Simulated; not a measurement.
Consider SnTe.

The calculation's input:

```
crystal:
  lattice:
    - [3.9047, 0.0, 0.0]
    - [0.0, 3.9047, 0.0]
    - [0.0, 0.0, 3.9047]
  atoms:
    - { symbol: Te, position: [0.5, 0.5, 0.5] }
    - { symbol: Sn, position: [0.0, 0.0, 0.0] }
hamiltonian:
  xc: { exchange: pbe, correlation: pbe, exx: { coeff: 0.25, omega: 0.3 } }
  pseudopotentials: { kind: paw }
kpoints:
  mp_grid: { grid: [4, 4, 4] }
  band_path:
    path:
      - [[0.0, 0.0, 0.0], [0.0, 0.5, 0.0], [0.5, 0.5, 0.0], [0.0, 0.0, 0.0], [0.5, 0.5, 0.5], [0.0, 0.5, 0.0]]
      - [[0.5, 0.5, 0.0], [0.5, 0.5, 0.5]]
    npoints: 4
scf:
  occupations: { method: fermi_dirac, width: 0.05 }
  n_extra_bands: 6
output:
  forces: true
  stress: true
  eigenvalues: true
  fatbands: false
  write_density: true
  write_potential: true
  elf: true
  volumetric_format: npy
```

Command:

```sh
dft run input.yaml --threads 2 --pin off --max-ram 5632MiB --backend cpu --events-out ev --progress --plain --runs-dir out
```

Below, planes, directions and counts refer to the conventional cell (a = 3.90 Å, b = 3.90 Å, c = 3.90 Å, α = 90.00°, β = 90.00°, γ = 90.00°).

Space group Pm-3m; a cell that goes back to a database of computed crystals (as listed there, or changed since), not necessarily the ambient phase.

Computed with an electronic-structure code, Kohn-Sham DFT of a periodic cell, HSE03, built-in PAW.

Q: What will maps of the valence pseudo-density and electron localisation function show?

A: Sn–Te (3.38 Å): the density is about 0.16 e/Å³ at the midpoint; the ELF peaks at about 0.65 in the valence shell of Te, 1.3 Å from its nucleus, and drops to about 0.30 between the two atoms.

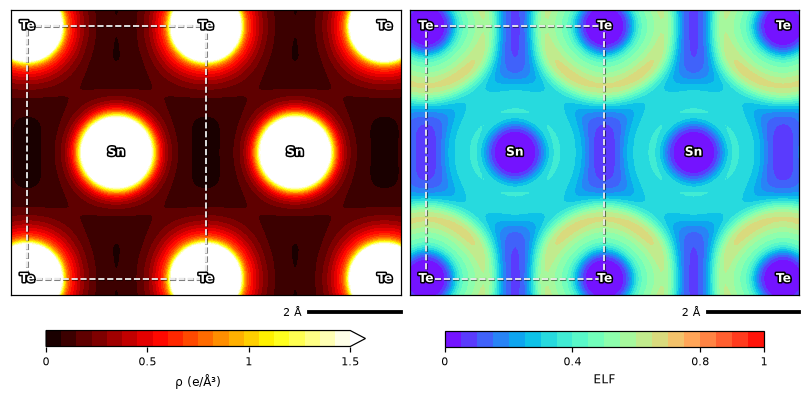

Computed valence pseudo-density and electron localisation function on the (011) plane of the conventional cell, in this order. 

The density is the valence pseudo-density of a PAW calculation; it isn't the true density close to the nuclei.

Time and hardware: a run of the HSE03 band structure behind this (2 atoms in its input) took 95 s of wall time on 2 threads of Arm Neoverse V1, with a peak memory of 0.89 GiB. The host was shared, so the time is rough. The program was a development build.
